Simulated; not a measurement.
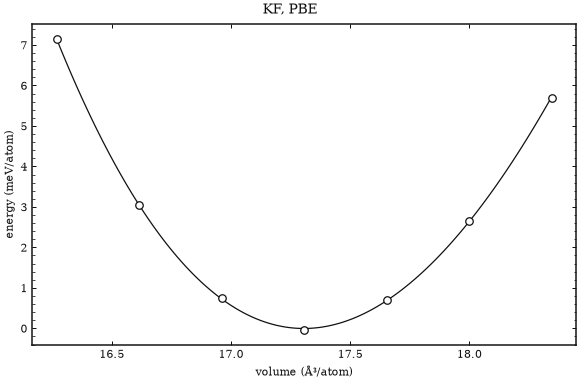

Plotted: energy against volume for KF, space group Pm-3m (No. 221).

Structure:
```cif
data_structure
_symmetry_space_group_name_H-M 'P 1'
_symmetry_Int_Tables_number 1
_cell_length_a 3.2590
_cell_length_b 3.2590
_cell_length_c 3.2590
_cell_angle_alpha 90.000
_cell_angle_beta 90.000
_cell_angle_gamma 90.000
_cell_volume 34.61
loop_
_atom_site_label
_atom_site_type_symbol
_atom_site_fract_x
_atom_site_fract_y
_atom_site_fract_z
_atom_site_occupancy
K1 K 0.00000 0.00000 0.00000 1
F1 F 0.50000 0.50000 0.50000 1
```

Calculation: plane-wave DFT, no spin polarisation; energies at scaled volumes of the given cell, shape and fractions fixed, counted from the fit's minimum, third-order Birch-Murnaghan fit. Level: PBE.

- k mesh: 8×8×8
- occupations: Fermi–Dirac
- smearing width: 0.05 eV
- potentials: built-in PAW
- wave cutoff: 420 eV
- density cutoff: 1680 eV

This calculation gives: equilibrium volume 17.30 Å³/atom and bulk modulus 32.8 GPa.

Now F is replaced by Br on all its sites, which gives KBr in the same structure. The second calculation uses k mesh 7×7×7. What happens?

The equilibrium volume rises from 17.30 to 32.95 Å³/atom (+90 %) and the bulk modulus falls from 32.8 to 15.7 GPa (−52 %).

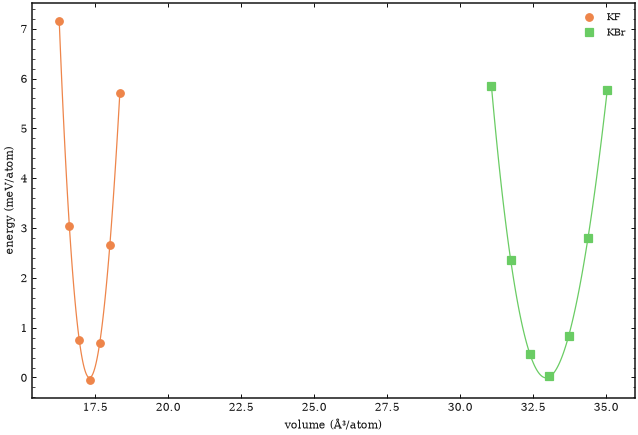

The two results together.

V0 and the bulk modulus come from third-order Birch–Murnaghan fits.

Of two timed runs behind this (PBE equation of state; inputs of 2 atoms), the shorter took 6.2 s of wall time and the longer 10 s, on one thread of Intel Xeon at 2.3 GHz. The hosts were shared, and the program was a development build.
